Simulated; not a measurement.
## Single-point calculation of PtTe₂

System: PtTe₂ (3 atoms in the cell).
Method: DFT, r2SCAN, dispersion d3bj, plane waves, PAW, no spin polarisation.

The structure derives from an entry of the Crystallography Open Database. Figures and captions count atoms from 1; the log counts them from 0 in places.

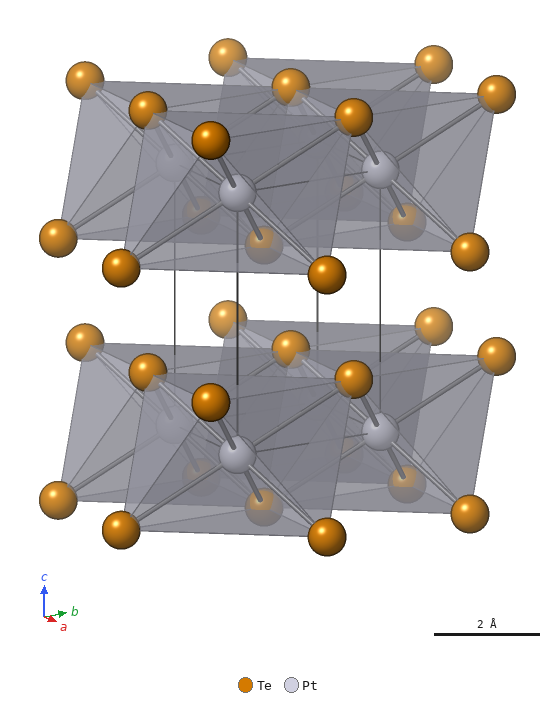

**Figure 1.** The structure (polyhedral view of the cell of the calculation, seen slightly off an axis; polyhedra are completed across the faces of the cell).

Input file
```yaml
crystal:
  lattice:
    - [4.0533414061, 0.0, 0.0]
    - [-2.026670703, 3.5102966279, 0.0]
    - [0.0, 0.0, 5.0909628369]
  atoms:
    - { symbol: Te, position: [0.3333333333, 0.6666666667, 0.2670610887] }
    - { symbol: Te, position: [0.6666666667, 0.3333333333, 0.7329389113] }
    - { symbol: Pt, position: [0.0, 0.0, 0.0] }
kpoints:
  mp_grid: { grid: [12, 12, 8] }
hamiltonian:
  xc: r2scan
  dispersion: d3bj
scf:
  occupations: { method: gaussian, width: 0.1 }
output:
  forces: true
  eigenvalues: true
  stress: true
```

Command:
```bash
dft run input.yaml --threads 2 --pin off --max-ram 6144MiB --backend cpu --events-out ev --progress --plain --runs-dir out
```

Output
```
Warning: the engine holds no damping parameters fitted to this dispersion correction and functional, so the run takes those fitted to r2scan beside the three-body term, which d3bj leaves out (hamiltonian.dispersion, under Limitations)
Engine: dft, x86_64-unknown-linux-gnu
Pseudopotentials: kind: paw
Pseudopotential: Te, paw, valence charge 16, recommended cutoff 500 eV (meta_gga), Te.paw
Pseudopotential: Pt, paw, valence charge 18, recommended cutoff 500 eV (meta_gga), Pt.paw
Functional definition: r2SCAN
  parameter k0 = 0.174
  parameter k1 = 0.065
  parameter a1 = 4.9479
  exchange = r2scan_x(k0 = k0, k1 = k1, a1 = a1)
  correlation = r2scan_c
Crystal: 3 atoms, lattice volume = 72.436 Å³
Basis set: ecut = 500 eV, 1849 PW (Γ), exchange–correlation on 120×120×160 points (64 copies of the dense FFT grid, shifted against one another)
Bands: 30, of which v1, the nominal top of the filled ones, is band 25 counted from 1 (24 counted from 0)
Symmetry: 12 space group operations
Space group: P-3m1 (ITA 164), of the structure as read, at distance tolerance 4.2e-5 Å
k-points: 131 of 1152
Non-local potential: Te, projectors of the file, l = 0: 2, l = 1: 2, l = 2: 2, l = 3: 2
Non-local potential: Pt, projectors of the file, l = 0: 3, l = 1: 2, l = 2: 2, l = 3: 1
PAW form: soft (Blöchl's): semilocal exchange-correlation on the pseudo side does not see the compensation charge
PAW frozen core: Te, regenerated for the run's functional (the file was generated under x = pbe(κ = 0.804, μ = 0.2195149727645171), c = pbe(β = 0.06672455060314922))
PAW frozen core: Pt, regenerated for the run's functional (the file was generated under x = pbe(κ = 0.804, μ = 0.2195149727645171), c = pbe(β = 0.06672455060314922))
PAW one-centre angular grid: Te, 590 points (default); XC on 160 Gauss nodes
PAW one-centre angular grid: Pt, 590 points (default); XC on 160 Gauss nodes
Initial density: superposition of atomic densities (neutral atoms: chi_scale 0, normalization atom), corrected by the library's trained network
Initial wavefunctions: pseudopotential atomic-orbital guess
Functional: x = r2scan, c = r2scan; τ floored in thin density (d = 2e-4 eV/Å³)
SCF iter   1: F=—  HF=-26528.434712 eV  |F-HF|=—  |Δ(HF+E_count)|=         —  Δρ=6.09e-3  dr2=3.56e-2  dr2_τ=3.18e-2  ethr=1.77e-3  ⟨swp⟩=6.1  Hψ=16766  notcnv=0
preconditioner: auto → Kerker (q_TF=auto, 2.565 Å⁻¹)  [metal: Δε(μ)=0.021 eV  Ē_g=9.504 eV  σ=0.100 eV  W_gap=0.12  n_scr=22 (ndim 8)  ℏωp=20.5 eV  f_vac=0.010  D(μ)=1.30/eV (n_scr^D=8)]
SCF iter   2: F=—  HF=-26528.460226 eV  |F-HF|=—  |Δ(HF+E_count)|=   2.55e-2  Δρ=3.29e-3  dr2=3.16e-3  dr2_τ=1.31e-3  ethr=7.12e-5  ⟨swp⟩=2.0  Hψ=6931  notcnv=0  defer=66
SCF iter   3: F=—  HF=-26528.461643 eV  |F-HF|=—  |Δ(HF+E_count)|=   1.42e-3  Δρ=1.83e-3  dr2=1.19e-3  dr2_τ=4.18e-5  ethr=6.32e-6  ⟨swp⟩=1.0  Hψ=3847  notcnv=0  defer=66
SCF iter   4: F=—  HF=-26528.462164 eV  |F-HF|=—  |Δ(HF+E_count)|=   5.21e-4  Δρ=2.79e-4  dr2=7.13e-5  dr2_τ=1.12e-6  ethr=2.39e-6  ⟨swp⟩=2.0  Hψ=5247  notcnv=0  defer=66
SCF iter   5: F=—  HF=-26528.462178 eV  |F-HF|=—  |Δ(HF+E_count)|=   1.43e-5  Δρ=7.15e-5  dr2=4.51e-6  dr2_τ=1.18e-7  ethr=1.43e-7  ⟨swp⟩=2.0  Hψ=5199  notcnv=0  defer=66
SCF iter   6: F=—  HF=-26528.462178 eV  |F-HF|=—  |Δ(HF+E_count)|=   1.28e-8  Δρ=2.15e-5  dr2=3.01e-7  dr2_τ=3.88e-8  ethr=9.02e-9  ⟨swp⟩=2.0  Hψ=5284  notcnv=0  defer=66
SCF iter   7: F=-26528.462178 eV  HF=-26528.462178 eV  |F-HF|=7.96e-9  |Δ(HF+E_count)|=   4.10e-8  Δρ=5.11e-6  dr2=2.12e-8  dr2_τ=1.23e-9  ethr=2.00e-10  ⟨swp⟩=8.7  Hψ=19211  notcnv=0
SCF 1 converged in 7 iterations: F = -26528.462178 eV  dr2 = 2.12e-8
  greatest PAW one-centre occupation: 1.000 electrons in one spin orbital (limit 2), on the Pt atom at site 2 (counted from 0), in its partial waves of l = 0
```

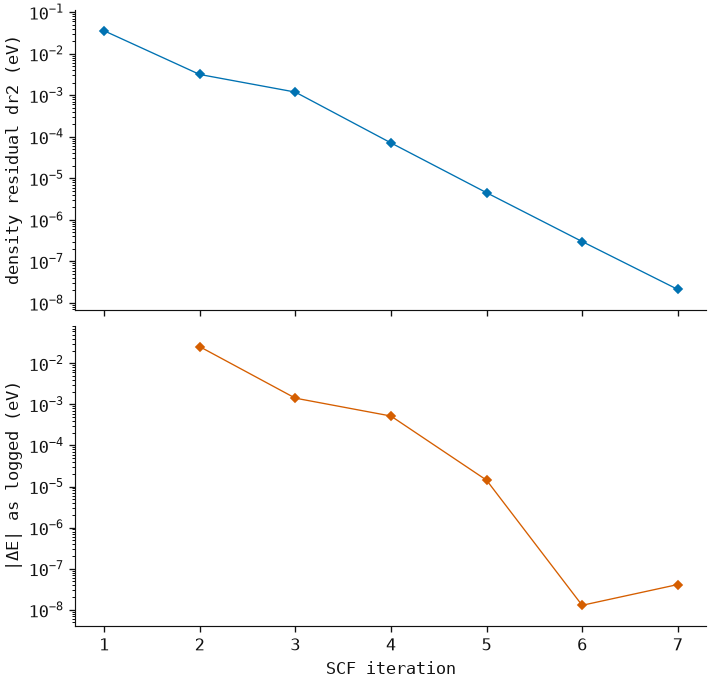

**Figure 2.** Convergence of the self-consistent field: density residual dr2 and size of the energy change against the SCF iteration. The residual falls at every step.

```
SCF converged after 7 iterations
Free energy (F): -26528.462178 eV
Harris-Foulkes:  -26528.462178 eV  (|F-HF|=7.96e-9)
Internal energy: -26528.456011 eV  (E = F + TS)
E sigma→0 (E₀):  -26528.459094 eV
Entropy (-TS):   -0.006167 eV (-2.056 meV/atom)
Fermi energy:    13.920688 eV
--- Per-component energies (eV) ---
  E_band       = -730.212490
  E_kinetic    = 1000.713505
  E_local      = -4345.733757  (includes V_loc(G=0)·N_el)
  E_nonlocal   = -419.647525
  E_hartree    = 2321.954348
  E_xc         = -481.883948
  E_vxc        = -563.291523  (∫ρ·V_xc dr)
  E_paw        = -18853.392032  (= ΣΔE_a)
  E_vpaw       = -1081.589781  (= ΣTr[D̂ρ^β])
  E_aug_tail   = 0.000076  (compensation charges beyond the density's cutoff)
  E_vtau       = 35.433444  (kinetic-family band-sum trace: ∫τ·v_τ [+ j·A + Jᵃ·Aᵃ] dr)
  E_ewald      = -5750.010754
  E_disp       = -0.794140  (pairwise vdW)
  E_core_change = 0.338216  (= ΣΔE_core)
  E_smearing   = -0.006167  (= −TS)
  E_closure    = -0.000000  (closes the sum)
  Σ components = -26528.462178   (vs F -26528.462178, Δ=0.00e0)
--- Forces (eV/Å), atoms counted from 1 ---
  atom   1  Te    -0.00000000     0.00000000    -0.20154278
  atom   2  Te     0.00000000    -0.00000000     0.20154278
  atom   3  Pt     0.00000000    -0.00000000     0.00000000
  max |Σ_I F_I| component: 5.78e-19 eV/Å
--- Stress (GPa, compression-positive) ---
       -0.101307      -0.000000      -0.000000
       -0.000000      -0.101307       0.000000
       -0.000000       0.000000       1.056646
  P = ⅓ Tr σ = 0.2847 GPa (2.847 kbar)
--- Band table (eV; the first three rows and the last of 131) ---
  k-point 0: bands = ["-87.3726", "-41.0216", "-41.0216", "-40.9348", "-24.6409", "-24.6409", "-24.6224", "-24.6144", "-24.6141", "-24.6141", "-24.6122", "-24.6122", "-24.6050", "-24.6050", "-0.7713", "3.0898", "6.8114", "7.9417", "7.9417", "9.9548", "9.9548", "11.0354", "13.3265", "13.3265", "14.6714", "14.6714", "15.5626", "16.8774", "18.5888", "20.2276"]
  k-point 1: bands = ["-87.3726", "-41.0216", "-41.0216", "-40.9348", "-24.6402", "-24.6402", "-24.6224", "-24.6156", "-24.6156", "-24.6144", "-24.6114", "-24.6114", "-24.6050", "-24.6050", "-0.6859", "2.7645", "7.1969", "7.9608", "7.9608", "9.9468", "9.9468", "11.0613", "13.1295", "13.1295", "14.9311", "14.9311", "15.1305", "17.0021", "18.9016", "20.1061"]
  k-point 2: bands = ["-87.3726", "-41.0216", "-41.0216", "-40.9348", "-24.6384", "-24.6384", "-24.6221", "-24.6180", "-24.6180", "-24.6146", "-24.6109", "-24.6109", "-24.6050", "-24.6050", "-0.4327", "2.0626", "8.0081", "8.0081", "8.0461", "9.9289", "9.9289", "11.1472", "12.7815", "12.7815", "14.1783", "15.4622", "15.4622", "17.4280", "19.4706", "19.7743"]
  k-point 130: bands = ["-87.3726", "-41.0240", "-41.0240", "-40.9345", "-24.6327", "-24.6295", "-24.6295", "-24.6153", "-24.6119", "-24.6119", "-24.6111", "-24.6107", "-24.6096", "-24.6096", "1.7441", "1.7441", "7.5181", "7.5181", "7.8117", "9.3856", "9.7592", "9.7592", "10.2179", "10.9984", "10.9984", "16.7131", "16.7131", "20.1135", "21.1798", "21.3112"]
```

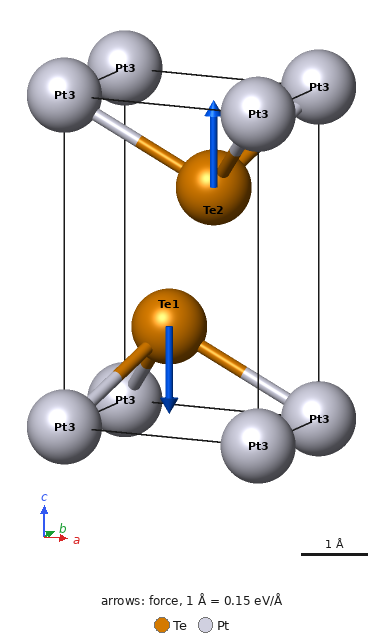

**Figure 3.** Forces on the atoms as blue arrows (ball-and-stick view of the cell of the calculation, seen slightly off an axis; atoms are numbered from 1 in the order of the input). The largest act on Te1, Te2 (0.20 eV/Å). The geometry is not a stationary point of this energy.

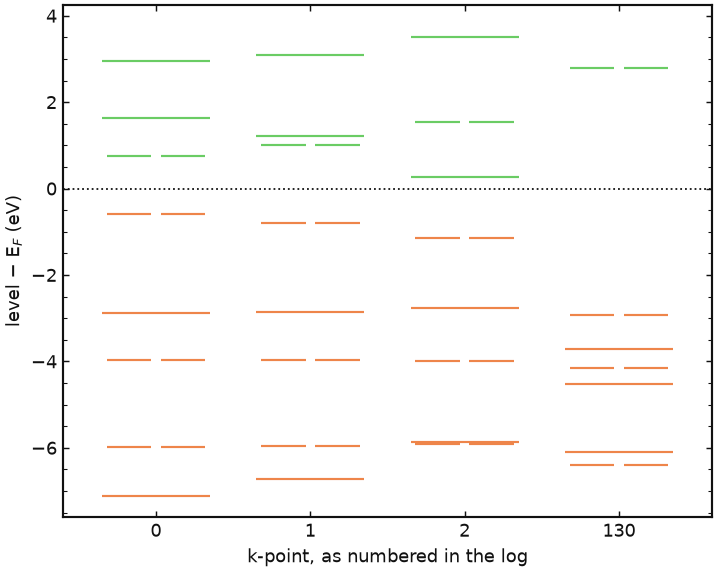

**Figure 4.** Kohn–Sham levels near the Fermi level (dotted) at the few k-points that the log prints; levels within 0.02 eV of each other stand side by side. The system is metallic on the full mesh.

Key numbers

```json
{"quantity": "outcome", "value": "converged"}
{"quantity": "space group (tolerance 0.01 Å)", "value": "P-3m1 (164)"}
{"quantity": "electrons treated", "value": "50"}
{"quantity": "free energy", "value": "−26528.4622 eV"}
{"quantity": "Fermi energy", "value": "13.921 eV"}
{"quantity": "gap on the k-point mesh", "value": "none (metallic)"}
{"quantity": "pressure", "value": "0.28 GPa"}
{"quantity": "largest force (length of the vector)", "value": "0.202 eV/Å"}
{"quantity": "hardware", "value": "2 threads of AMD EPYC (Zen 5), 32 GiB of memory available, shared host"}
{"quantity": "wall time", "value": "5.2 s (CPU time 10 s)"}
{"quantity": "peak memory", "value": "0.73 GiB"}
```

Notes

Settings chosen away from the usual ones: hamiltonian.xc set to r2scan (from pbe); basis.ecutwfc removed. Notes on the run: the dispersion correction has no parameters fitted for this combination and takes those fitted for r2SCAN with other terms. Spin–orbit coupling is left out, which matters for Pt.
